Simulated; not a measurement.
RbMnBi

```
Bi Rb Mn
1.0
     4.87100    0.00000    0.00000
     0.00000    4.87100    0.00000
     0.00000    0.00000    8.83241
Bi Rb Mn
2 2 2
Direct
  0.50000 0.00000 0.18124
  0.00000 0.50000 0.81876
  0.50000 0.00000 0.65718
  0.00000 0.50000 0.34282
  0.50000 0.50000 0.00000
  0.00000 0.00000 0.00000
```

Space group P4/nmm; a structure from a database of computed crystals, not necessarily the ambient phase; the SCF solution may not be the lowest one; the program warned that another magnetic order may lie lower; spin-polarised.

Level of theory: Kohn-Sham DFT of a periodic cell, PBE, built-in PAW.

In a PAW calculation such maps are meaningful between the atoms, not at the nuclei.

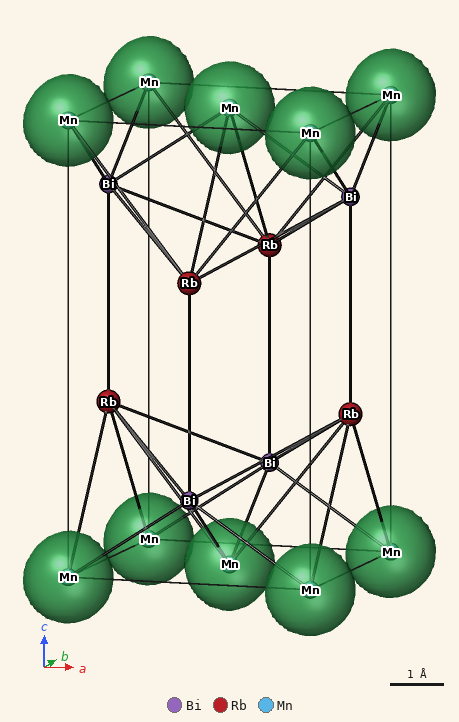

Figure 1. Isosurfaces of the spin density at +0.3 (green) and −0.3 e/Å³ (red), seen slightly off an axis. Sticks mark near contacts.

Which atoms carry the moments, and with what signs?

Answer. The spin density sits on Mn: +4.2 μB (×2) in one cell of 6 atoms: parallel moments (a ferromagnetic arrangement) in this solution. The cell of the calculation (6 atoms) carries 9.4 μB of net spin moment. Only one sign reaches the isovalue.

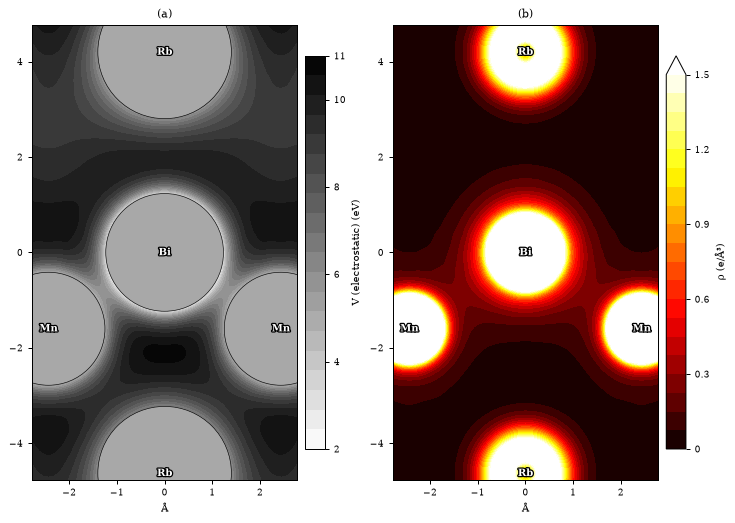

Figure 2. (a) electrostatic potential energy of an electron; (b) valence charge density (pseudo) on the (010) plane of the conventional cell. Grey discs cover the atomic cores in the potential map.

What does the map show?

Answer. The section cuts through Bi, Rb and Mn sites.
Mn–Bi (2.91 Å): the density is about 0.27 e/Å³ at the midpoint.
Rb–Mn (3.89 Å): ρ at the midpoint is about 0.04 e/Å³.
Rb–Bi (4.20 Å): ρ is about 0.05 e/Å³ halfway, with its minimum of 0.04 e/Å³ about 1.8 Å from Rb.
Between the atoms the lowest density in this plane is 0.007 e/Å³.
Outside the cores the potential energy rises away from the atoms and is highest about 2.1 Å from the nearest atoms; its zero is arbitrary.

Timing: the PBE single point behind this (6 atoms in its input) took 42 s on 2 threads of Intel Xeon at 2.5 GHz (Skylake/Cascade Lake), with a peak memory of 0.74 GiB. The command was `dft run input.yaml --threads 2 --pin off --max-ram 5120MiB --backend cpu --events-out ev --progress --plain --runs-dir out`. The host was shared, and the program was a development build.
